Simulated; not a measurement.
Al12Ga4N15: several calculations on one system

**1. Relaxation**

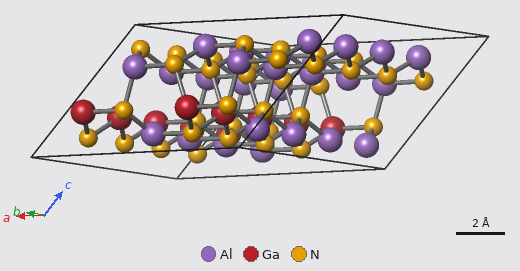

A defect cell of composition Al12Ga4N15, before the relaxation. Style: ball-and-stick. Shown: the conventional cell (2 times the calculation's cell), from a free direction. Lengths and directions refer to the drawn axes.

Case: N vacancy (site a), charge +0, atoms relaxed at the host's cell.

All numbers below come from DFT PBE, scalar-relativistic, plane waves, PAW.

The input:
```yaml
crystal:
  lattice:
    - [5.0794255025, 0.0, 5.4552194158]
    - [5.0865818024, 0.0, -5.4555769118]
    - [-5.0830036525, 6.3021119177, 0.000178748]
  atoms:
    - { symbol: Al, position: [0.4587361663, 0.2914369292, 0.25] }
    - { symbol: Al, position: [0.7087361663, 0.5414369292, 0.75] }
    - { symbol: Al, position: [0.9587361663, 0.7914369292, 0.25] }
    - { symbol: Al, position: [0.2087361663, 0.0414369292, 0.75] }
    - { symbol: Al, position: [0.5428435145, 0.7078092025, 0.25], spin: 0.25 }
    - { symbol: Al, position: [0.7928435145, 0.9578092025, 0.75], spin: 0.25 }
    - { symbol: Al, position: [0.0428435145, 0.2078092025, 0.25] }
    - { symbol: Al, position: [0.2928435145, 0.4578092025, 0.75] }
    - { symbol: Al, position: [0.4162143308, 0.0847306363, 0.5], spin: 0.25 }
    - { symbol: Al, position: [0.6662143308, 0.3347306363, 0.0] }
    - { symbol: Al, position: [0.9162143308, 0.5847306363, 0.5] }
    - { symbol: Al, position: [0.1662143308, 0.8347306363, 0.0] }
    - { symbol: Ga, position: [0.5828140798, 0.9165937559, 0.0] }
    - { symbol: Ga, position: [0.8328140798, 0.1665937559, 0.5], spin: 0.25 }
    - { symbol: Ga, position: [0.0828140798, 0.4165937559, 0.0] }
    - { symbol: Ga, position: [0.3328140798, 0.6665937559, 0.5] }
    - { symbol: "N", position: [0.8881847297, 0.2219113855, 0.0] }
    - { symbol: "N", position: [0.1381847297, 0.4719113855, 0.5] }
    - { symbol: "N", position: [0.3881847297, 0.7219113855, 0.0] }
    - { symbol: "N", position: [0.2699986916, 0.1028303453, 0.25] }
    - { symbol: "N", position: [0.5199986916, 0.3528303453, 0.75] }
    - { symbol: "N", position: [0.7699986916, 0.6028303453, 0.25] }
    - { symbol: "N", position: [0.0199986916, 0.8528303453, 0.75] }
    - { symbol: "N", position: [0.8585348462, 0.0173006932, 0.25] }
    - { symbol: "N", position: [0.1085348462, 0.2673006932, 0.75] }
    - { symbol: "N", position: [0.3585348462, 0.5173006932, 0.25] }
    - { symbol: "N", position: [0.6085348462, 0.7673006932, 0.75] }
    - { symbol: "N", position: [0.4744736412, 0.149186052, 0.0] }
    - { symbol: "N", position: [0.7244736412, 0.399186052, 0.5] }
    - { symbol: "N", position: [0.9744736412, 0.649186052, 0.0] }
    - { symbol: "N", position: [0.2244736412, 0.899186052, 0.5] }
  host:
    lattice:
      - [5.0830036525, 0.0, -0.000178748]
      - [0.0, 3.1510559588, 0.0]
      - [-0.00357815, 0.0, 5.4553981638]
    atoms:
      - { symbol: Al, position: [0.5001730955, 0.5, 0.1672992372] }
      - { symbol: Al, position: [0.000652717, 0.5, 0.835034312] }
      - { symbol: Al, position: [0.0009449671, 0.0, 0.3314836944] }
      - { symbol: Ga, position: [0.4994078357, 0.0, 0.6662203239] }
      - { symbol: "N", position: [0.1100961152, 0.0, 0.6662733442] }
      - { symbol: "N", position: [0.1228290369, 0.5, 0.1671683462] }
      - { symbol: "N", position: [0.6258355394, 0.5, 0.841234153] }
      - { symbol: "N", position: [0.6236596932, 0.0, 0.3252875891] }
basis:
  ecutwfc: 420
  xc_grid: 2
kpoints:
  mp_grid: { grid: [2, 2, 2], shift: [0.5, 0.5, 0.5] }
hamiltonian:
  xc: pbe
scf:
  occupations: { method: gaussian, width: 0.01 }
output:
  forces: true
  stress: false
  eigenvalues: true
  populations: true
  charged_corrections:
    defect_position: [0.63818473, 0.97191139, 0.5]
    epsilon: [[10.1413, 0.0, -0.0057], [0.0, 8.7777, 0.0], [-0.0057, 0.0, 8.8157]]
magnetization:
  spin_polarized: true
relax:
  adjacent_minimum: "off"
  f_tol: 0.025
  max_steps: 45
```

Launched with:
```bash
dft run input.yaml --threads 4 --pin off --max-ram 10240MiB --backend cpu --events-out ev --progress --plain --runs-dir out
```

> Where does the relaxation end?

The atom that moves furthest is Ga14 (0.14 Å roughly along +c). Largest moves by element: Ga 0.14 Å, Al 0.09 Å, N 0.09 Å. The lattice vectors keep their values. Near-neighbour distances that change, for instance: Ga14–N24 1.951 → 2.000 Å, Ga14–N29 1.965 → 2.008 Å, Al11–N29 1.918 → 1.889 Å, Al5–N19 1.908 → 1.933 Å. Among the angles between lasting bonds that change: N24–Ga14–N25 107.7° → 101.2°, Al1–N29–Ga14 108.8° → 103.9°, N22–Al5–N26 107.9° → 112.7°. The energy falls by 0.172 eV per cell of the calculation in 8 accepted moves (9 points after the start). Largest force component: 0.89 eV/Å at the start, 0.019 eV/Å at the end. 1 step only repeated the SCF at the same geometry. Cost: 120 s on 4 threads of Arm Neoverse V2, on a shared host, peak memory 1.1 GiB.

Step by step:

| step | E − E(0), meV/atom | largest force component, eV/Å | note |
| --- | --- | --- | --- |
| 0 | 0.00 | 0.8892 |  |
| 1 | -3.48 | 0.3828 |  |
| 2 | -4.31 | 0.1535 |  |
| 3 | -4.59 | 0.0967 |  |
| 4 | -4.87 | 0.1248 |  |
| 5 | -4.97 | 0.2408 |  |
| 6 | -5.32 | 0.0921 |  |
| 7 | -5.43 | 0.0999 |  |
| 8 | -5.54 | 0.0194 |  |
| 9 | -5.54 | 0.0194 | same geometry, SCF repeated |

After the run, drawn alike:

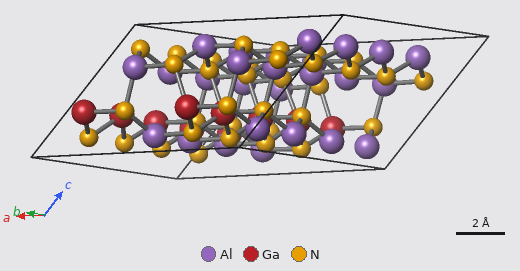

Limits of the set-up: the periodic images lie only 7.5 Å apart, so the values are limited by the cell's size.

**2. Relaxation**

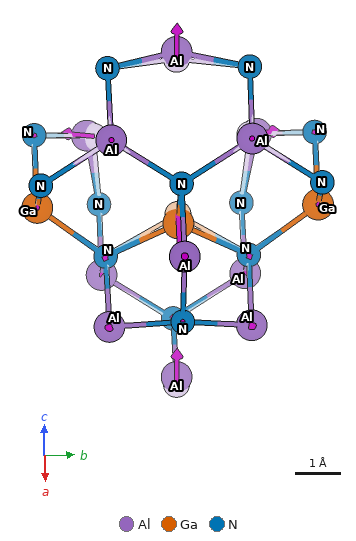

A relaxation of a defect cell of composition Al₁₂Ga₄N₁₅ (cell charge +3). The starting structure is drawn faded, the final one solid; purple arrows show the displacements, 5 times their true length.

A ball-and-stick model of the atoms within 4.2 Å of the atom that moves most (axes of the conventional cell (2 times the calculation's cell) (origin shifted)), seen from a free direction. Lengths and directions refer to the drawn axes.

Case: N vacancy (site a), charge +3, atoms relaxed at the host's cell.

These are results of DFT PBE, scalar-relativistic, plane waves, PAW, not measurements. Settings: plane-wave cutoff 420 eV; k-point mesh 2 × 2 × 2; occupations gaussian; smearing width 0.01 eV; mesh shifted by (0.5, 0.5, 0.5); no spin polarisation; atoms relaxed in a fixed cell; force threshold 0.025 eV/Å; at most 45 steps.

### What happened in the run?

Over 4 geometry steps the energy falls by 0.576 eV per cell of the calculation. The largest force component goes from 1.5 to 0.02 eV/Å. A Ga atom moves most: 0.24 Å along +a. Largest moves by element: Ga 0.24 Å, Al 0.19 Å, N 0.03 Å. The cell doesn't change. Some distances before and after: Al–N 1.853 → 1.823 Å, Ga–N 1.908 → 1.881 Å, Al–N 1.906 → 1.895 Å, Ga–N 1.971 → 1.960 Å. Among the angles between lasting bonds that change: Al–N–Ga 101.5° → 95.3°, N–Ga–N 116.3° → 120.0°, N–Al–N 113.7° → 117.4°. Cost: 29 s on 4 threads of Arm Neoverse V2, on a shared host, peak memory 0.88 GiB.

Limits of the set-up: the periodic images lie only 7.5 Å apart, so the values are limited by the cell's size; the cell is charged, on a uniform background, and energies carry no finite-size correction.

**3. Defect**

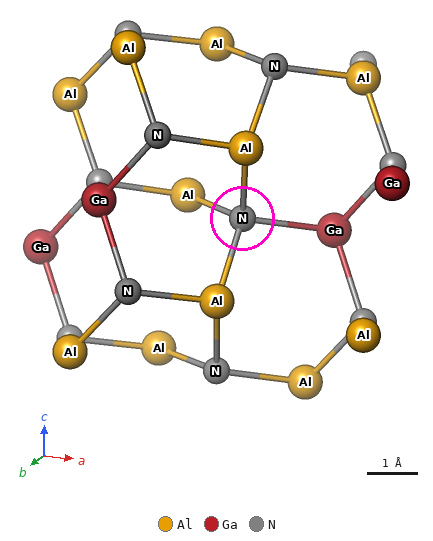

Perfect Al₃GaN₄. Style: ball-and-stick. Shown: the atoms within 4.6 Å of one point, in a slice 4.2 Å thick across the line of sight, from a free direction.

Computed with an electronic-structure code, DFT PBE, scalar-relativistic, plane waves, PAW. Settings: plane-wave cutoff 420 eV; k-point mesh 2 × 2 × 2; occupations gaussian; smearing width 0.01 eV; mesh shifted by (0.5, 0.5, 0.5); no spin polarisation. The cell is small and the k-mesh coarse, so the numbers are rough. A uniform background neutralises the charged cell. The axes drawn are those of the host's conventional cell.

A nitrogen atom is taken out (a vacancy) at the ringed place, in charge state +1. The supercell has 32 sites, and the atoms are relaxed at the host's cell.

**Predict the relaxed surroundings of the defect.**

Around the empty N site the host had 3 Al at 1.91 Å, 1 Ga at 1.98 Å; after relaxation the nearest atoms are 1 Ga at 1.88 Å, 3 Al at 1.99 Å. Of the host's atoms, a gallium atom moves furthest from its site, by 0.10 Å.

The relaxed defect, seen from the same direction:

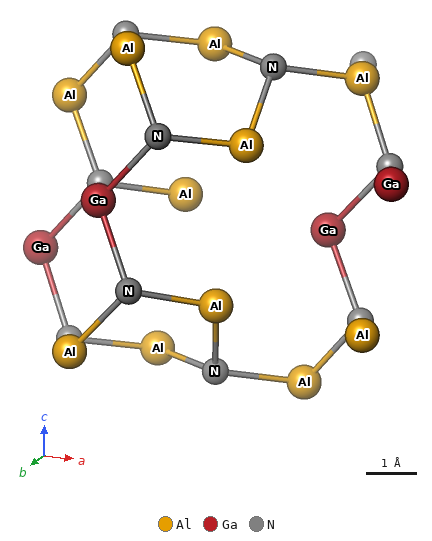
